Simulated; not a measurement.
System: CSO, space group R3m (No. 160).

Input file:
```
crystal:
  lattice:
    - [3.2939890256, 1.9017854506, 2.0235195782]
    - [-3.2939890256, 1.9017854506, 2.0235195782]
    - [0.0, -3.8035709013, 2.0235195782]
  atoms:
    - { symbol: S, position: [0.541004, 0.541004, 0.541004] }
    - { symbol: O, position: [0.991493, 0.991493, 0.991493] }
    - { symbol: C, position: [0.797703, 0.797703, 0.797703] }
hamiltonian:
  xc: pbe
  pseudopotentials: { kind: paw }
kpoints:
  mp_grid: { grid: [6, 6, 6] }
scf:
  occupations: { method: fixed }
phonons:
  method: dfpt
  dielectric: true
  rigid_motions: translations
```

Run as:
```bash
dft run input.yaml --threads 2 --pin off --max-ram 5120MiB --backend cpu --events-out ev --progress --plain --runs-dir out
```

Calculation: Born effective charges by linear response at the zone centre, in units of the proton charge, Cartesian axes of the given cell; plane-wave DFT, no spin polarisation. Level: PBE.

- k mesh: 6×6×6
- occupations: fixed
- potentials: built-in PAW
- wave cutoff: 420 eV
- density cutoff: 1680 eV
- program settings: xc grid level 2, xc grid task dfpt_response

What does the calculation give for the mean Born effective charge of each atom? The cases: S; O; C.

The largest in size is that of C, 1.17 e, and the charges add up to 0.00 e. C is the most anisotropic: its diagonal components run from 0.12 to 3.26 e.

```json
{"atom": "S", "mean Born effective charge (e)": "-0.29", "Born charge xx (e)": "0.060", "Born charge zz (e)": "-0.991"}
{"atom": "O", "mean Born effective charge (e)": "-0.88", "Born charge xx (e)": "-0.183", "Born charge zz (e)": "-2.272"}
{"atom": "C", "mean Born effective charge (e)": "1.17", "Born charge xx (e)": "0.123", "Born charge zz (e)": "3.263"}
```

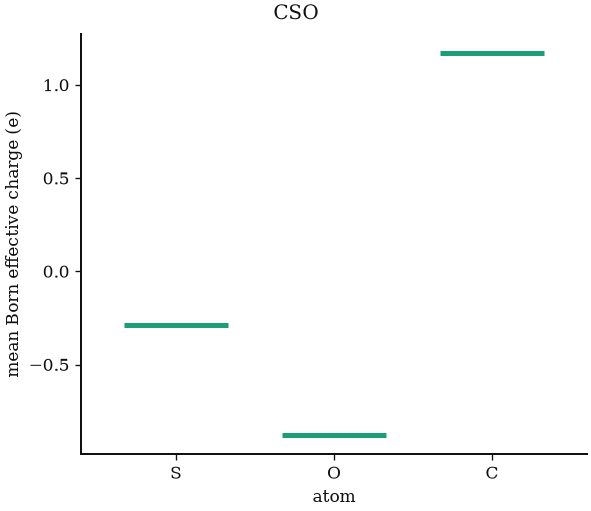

Timing: the PBE phonon run behind this took 16 s on 2 threads of Intel Xeon 6975P-C (Granite Rapids), with a peak memory of 0.63 GiB. The host was shared with other jobs. The program was a development build.
